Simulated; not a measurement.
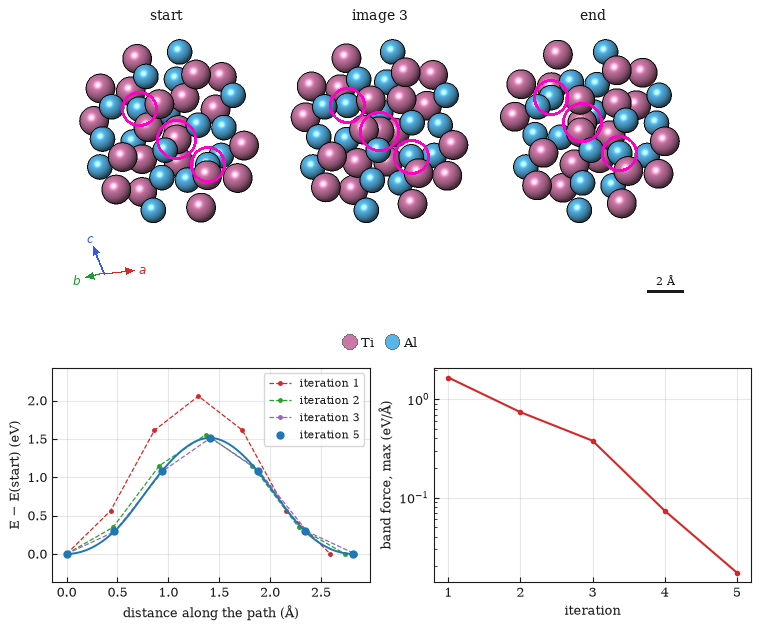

NEB run on a defect cell of composition Ti₉Al₈ (17 atoms in the cell). Images are numbered from 0 (start) to 6 (end). The plot follows the band through its iterations. Style: spheres-only. Shown: the atoms within 5.0 Å of the middle of the path, from a free direction. The atoms that move most are ringed.

Theory: DFT PBE, scalar-relativistic, plane waves, PAW.

Input file:
```yaml
crystal:
  lattice:
    - [5.6432814777, 0.0, 4.0782742132]
    - [0.0, -5.6432814777, -4.0782742132]
    - [0.0, 5.6432814777, -4.0782742132]
  atoms:
    - { symbol: Ti, position: [0.2697479978, 0.4954417267, 0.2256625247] }
    - { symbol: Ti, position: [0.2697663047, 0.2256816606, 0.4954312053] }
    - { symbol: Ti, position: [0.2655769988, 0.7796686712, 0.045188349] }
    - { symbol: Ti, position: [0.26553342, 0.0451669589, 0.7796200521] }
    - { symbol: Ti, position: [0.7302439609, 0.2256539084, -0.0440769751] }
    - { symbol: Ti, position: [0.7344861819, 0.5140676525, 0.7796327147] }
    - { symbol: Ti, position: [0.7302704325, -0.0440642955, 0.2256983082] }
    - { symbol: Ti, position: [0.7344374333, 0.7795789426, 0.5140504704] }
    - { symbol: Al, position: [0.4558043323, 0.73059942, 0.7306131176] }
    - { symbol: Al, position: [0.5000011681, 0.5000031054, -6.4748e-06] }
    - { symbol: Al, position: [0.5000052143, -3.1054e-06, 0.5000064748] }
    - { symbol: Al, position: [0.5442388689, 0.2748256057, 0.2748120719] }
    - { symbol: Al, position: [2.21504e-05, 0.3635144241, 0.3635068741] }
    - { symbol: Al, position: [-1.1681e-06, 0.730590665, 0.2748131278] }
    - { symbol: Al, position: [-5.4115e-06, 0.2748037201, 0.7305986477] }
    - { symbol: Al, position: [-2.2808e-06, 0.0048731796, 0.0048734092] }
    - { symbol: Ti, position: [6.3495e-06, 0.6542363439, 0.6542537134] }
basis:
  ecutwfc: 420
  xc_grid: 2
kpoints:
  mp_grid: { grid: [4, 4, 4], shift: [0.5, 0.5, 0.5] }
hamiltonian:
  xc: pbe
scf:
  occupations: { method: gaussian, width: 0.1 }
output:
  forces: true
neb:
  images: 5
  f_tol: 0.05
  max_iterations: 70
  order_check: false
  final_atoms:
    - { symbol: Ti, position: [0.2697295675, 0.5440642955, 0.2743016918] }
    - { symbol: Ti, position: [0.2697560391, 0.2743460916, 0.5440769751] }
    - { symbol: Ti, position: [0.2655625667, 0.7204210574, -0.0140504704] }
    - { symbol: Ti, position: [0.2655138181, -0.0140676525, 0.7203672853] }
    - { symbol: Ti, position: [0.7302336953, 0.2743183394, 0.0045687947] }
    - { symbol: Ti, position: [0.73446658, 0.4548330411, 0.7203799479] }
    - { symbol: Ti, position: [0.7302520022, 0.0045582733, 0.2743374753] }
    - { symbol: Ti, position: [0.7344230012, 0.7203313288, 0.454811651] }
    - { symbol: Al, position: [0.5441956677, 0.76940058, 0.7693868824] }
    - { symbol: Al, position: [0.4999947857, 0.5000031054, -6.4748e-06] }
    - { symbol: Al, position: [0.4999988319, -3.1054e-06, 0.5000064748] }
    - { symbol: Al, position: [0.4557611311, 0.2251743943, 0.2251879281] }
    - { symbol: Al, position: [2.2808e-06, 0.4951268204, 0.4951265908] }
    - { symbol: Al, position: [1.1681e-06, 0.769409335, 0.2251868722] }
    - { symbol: Al, position: [5.4115e-06, 0.2251962799, 0.7694013523] }
    - { symbol: Al, position: [-2.21504e-05, 0.1364855759, 0.1364931259] }
    - { symbol: Ti, position: [-6.3495e-06, 0.8457636561, 0.8457462866] }
```

Launched with:
```bash
dft run input.yaml --threads 4 --pin off --max-ram 10240MiB --backend cpu --events-out ev --progress --plain --runs-dir out
```

Judge this run.

Answer. The run is converged, with reservations. The band converged in 5 iterations. The largest component of the band force went from 1.7 to 0.017 eV/Å. The climbing image converged on the top of the path. Its curvatures weren't checked. The first iteration put the highest image at 2.06 eV. The barrier is about 1.51 eV in both directions, with image 3 at the top; the ends have the same energy.

Limits of the set-up: the periodic images lie only 7.0 Å apart, so the values are limited by the cell's size.

The run took 7 min on 4 threads of Oxide Virtual Turin-like Processor (Zen 5), on a shared host, peak memory 3.1 GiB.
